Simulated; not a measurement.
System: BAs, space group F-43m (No. 216).

Starting cell:
```
CELL_PARAMETERS angstrom
0.00000 2.38850 2.38850
2.38850 0.00000 2.38850
2.38850 2.38850 0.00000
ATOMIC_POSITIONS crystal
B 0.00000 0.00000 0.00000
As 0.25000 0.25000 0.25000
```

Method: volume and cell lengths of one structure relaxed by several density functionals; plane waves with PAW datasets, Γ-centred k mesh. All runs: no spin polarisation.

- occupations: Gaussian
- smearing width: 0.02 eV

The space group named is that of the starting cell.

Predict the volume by functional. The cases: LDA; PBE; PBE+D3(BJ).

LDA gives 13.249 Å³/atom, PBE+D3(BJ) 13.514 Å³/atom and PBE 13.900 Å³/atom. The gap on the k mesh, in eV, is 1.105 for LDA, 1.204 for PBE and 1.176 for PBE+D3(BJ).

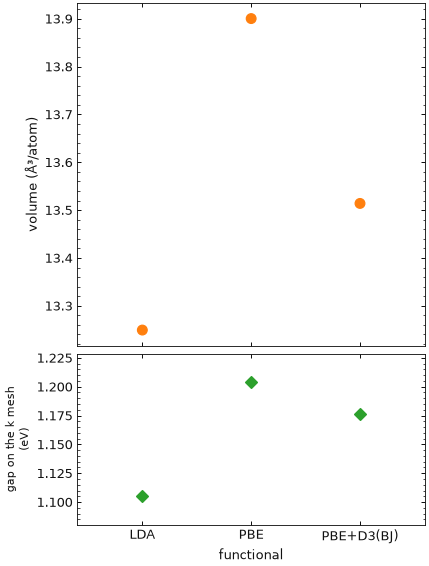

Caveats: a crossing between the sampled k points may be missed.

Run times: 3 of the runs behind this (inputs of 2 atoms) took 1.2 to 14 s of wall time each, on 1 to 4 threads of AMD EPYC 9R45 (Zen 5) or Intel Xeon at 2.7 GHz. The hosts were shared with other jobs. The program was a development build.
